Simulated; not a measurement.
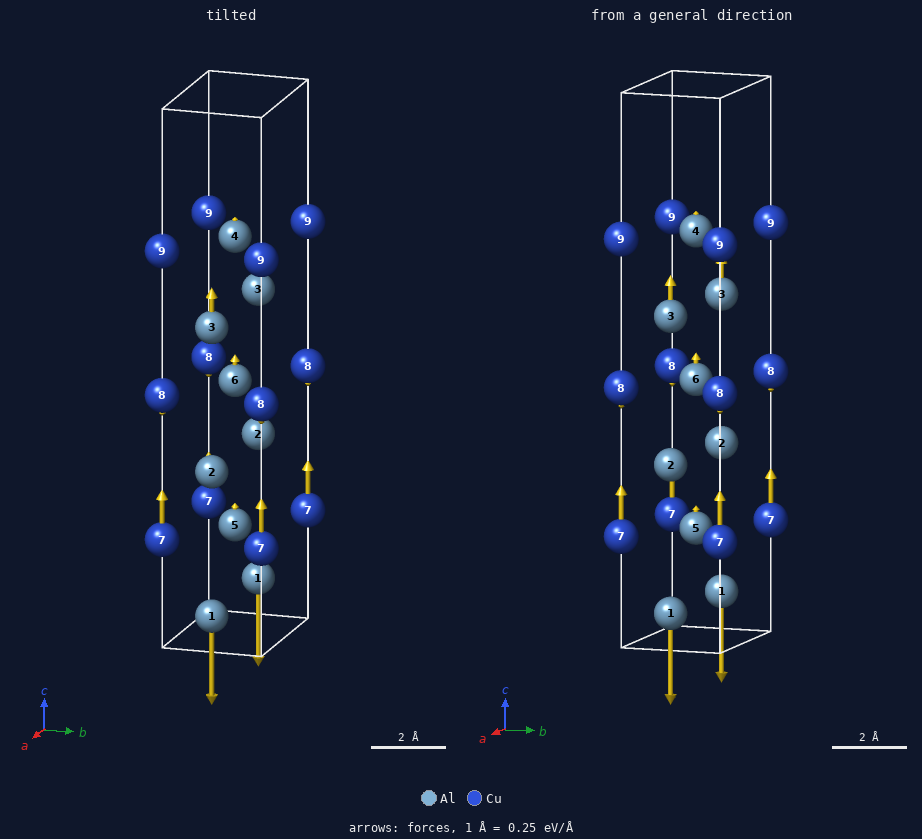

Crystal structure, spheres-only style, seen slightly off an axis and from a general direction. The parallelepiped is the simulation cell. The arrows are the computed forces on the atoms.

System: Al$_{2}$Cu. Calculation details: DFT PBEsol, scalar-relativistic, plane waves, PAW; cutoff 420 eV, Brillouin-zone sampling on an 11×16×4 mesh, Gaussian smearing of 0.15 eV, no spin polarisation.

Question: Is the structure at a minimum of the energy?

Answer: No. The atoms still feel forces of up to about 0.52 eV/Å, far above a usual threshold of 0.01 to 0.03 eV/Å.

Question: Which atom carries the strongest force?

Answer: Al1, about 0.52 eV/Å.

Its origin is a structure listed in the Materials Project. The crystal was then opened or pressed together across a cut. An electronic-structure calculation with the program was run on it.

The PBEsol single point behind this (9 atoms in its input) took 66 s of wall time on 2 threads of Intel Xeon at 2.7 GHz, with a peak memory of 1.1 GiB. The host was shared with other jobs. The program was a development build.
